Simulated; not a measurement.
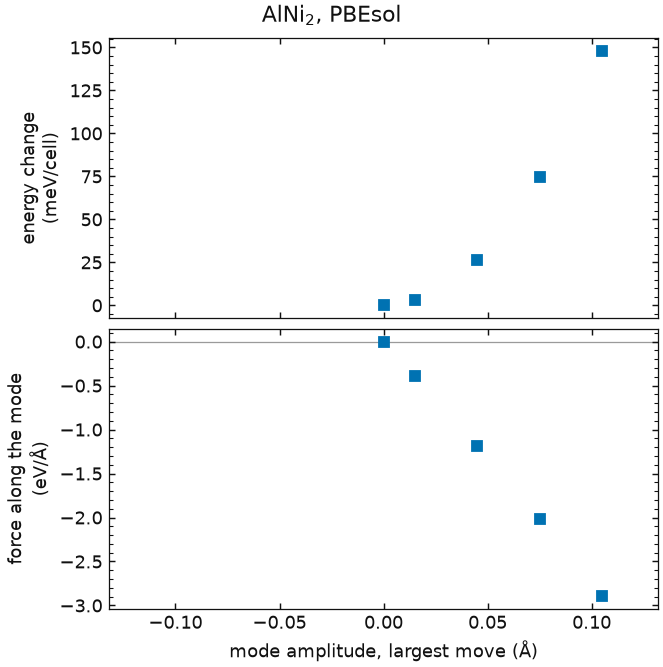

The picture above shows the energy change and force along the mode against mode amplitude for AlNi₂, space group P-3m1 (No. 164).

Structure:
```xyz
6
Lattice="3.9749 0.0000 0.0000 -1.9874 3.4424 0.0000 0.0000 0.0000 4.9060" Properties=species:S:1:pos:R:3 pbc="T T T"
Al    0.0000    2.2949    0.9448
Al    1.9874    1.1475    3.9612
Ni    0.0000    2.2949    3.3731
Ni    1.9874    1.1475    1.5330
Ni    0.0000    0.0000    2.4530
Ni    0.0000    0.0000    0.0000
```

Displacement pattern for amplitude 1 (x, y, z for each atom, in the order of the cell):
```tsv
atom	x	y	z
Al1	0.00	0.00	1.00
Al2	0.00	0.00	1.00
Ni3	0.00	0.00	-0.40
Ni4	0.00	0.00	-0.40
Ni5	0.00	0.00	-0.01
Ni6	0.00	0.00	-0.10
```

How it was computed, with an electronic-structure code: a normal mode of the cell frozen into a crystal at growing amplitude, by plane-wave density functional theory with PAW datasets, free energies less that of the undisturbed cell; scalar-relativistic. Level: PBEsol, no spin polarisation.

- wave cutoff: 420 eV
- k mesh: 12×12×10
- occupations: Gaussian
- smearing width: 0.15 eV
- k shift: (0, 0, 0) (mesh steps)
- start: relaxed

The points at mode amplitude −0.09, −0.03, 0.06 and 0.12 follow from computed ones by symmetry.

The points at mode amplitude −0.120 Å, −0.090 Å, −0.060 Å, −0.030 Å, 0.030 Å, 0.060 Å, 0.090 Å and 0.120 Å are left out of the plot. What values does the calculation give there?

```
mode amplitude, largest move (Å)  energy change (meV/cell)  force along the mode (eV/Å)
                          -0.120                     194.7                         3.36
                          -0.090                     107.9                         2.44
                          -0.060                      47.4                         1.59
                          -0.030                      11.8                         0.79
                           0.030                      11.8                        -0.79
                           0.060                      47.4                        -1.59
                           0.090                     107.9                        -2.44
                           0.120                     194.7                        -3.36
```

Keep in mind: no spin polarisation, a magnetic state may lie lower.

Cost: 9 of the runs behind this (PBEsol single point; inputs of 6 atoms) took 23 to 45 s of wall time each (median 42 s), on 1 to 2 threads of Arm Neoverse V2 or Intel Xeon at 2.5 GHz (Skylake/Cascade Lake). Launch command of the longest: `dft run input.yaml --threads 2 --pin off --max-ram 5120MiB --backend cpu --events-out ev --progress --plain --runs-dir out`. The hosts were shared with other jobs. The program was a development build.
